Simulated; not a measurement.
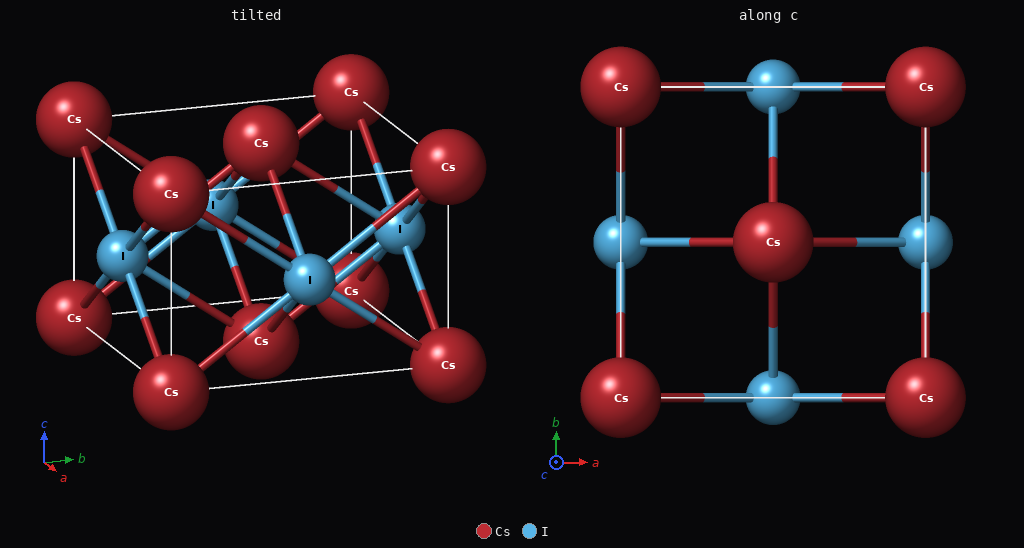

The crystal in a ball-and-stick representation, seen slightly off an axis and along the c axis. Thin lines show the conventional unit cell, with boundary atoms drawn in all their periodic places.

CsI, space group Cmmm (No. 65), a = 6.455 Å, b = 6.579 Å, c = 4.608 Å, α = 90.00°, β = 90.00°, γ = 90.00°. Origin of the cell: a structure based on an entry of the Crystallography Open Database. The cell was then strained or its atoms displaced on purpose. It went into a calculation with the program.

This one geometry was computed with an electronic-structure code (DFT, plane waves, PAW) at three levels of theory: PBE, r2SCAN and HSE06. It was relaxed with r2SCAN and then strained.

> How does the band gap change with the level of theory?

PBE: a gap of 3.80 eV, indirect; r2SCAN: a gap of 4.52 eV, indirect; HSE06: a gap of 4.79 eV, indirect.

> Collect the results in a table.

| level | cutoff (eV) | k-mesh of the run's cell | gap (eV) | pressure (GPa) |
| --- | --- | --- | --- | --- |
| PBE | 420 | 6×6×6 | 3.80 | 0.4 |
| r2SCAN | 500 | 6×6×6 | 4.52 | 0.0 |
| HSE06 | 420 | 4×4×4 | 4.79 | 0.2 |

Gaps are taken on the k-mesh, the band path or extra points of each run.

Wall time of the runs with 2 atoms in the input: PBE single point, 3.5 s; r2SCAN single point, 8.1 s; HSE06 single point, 54 s. They ran on 4 threads of Arm Neoverse N1. The times give a sense of scale, and aren't a controlled comparison. The hosts were shared, so the times are rough. The program was a development build.
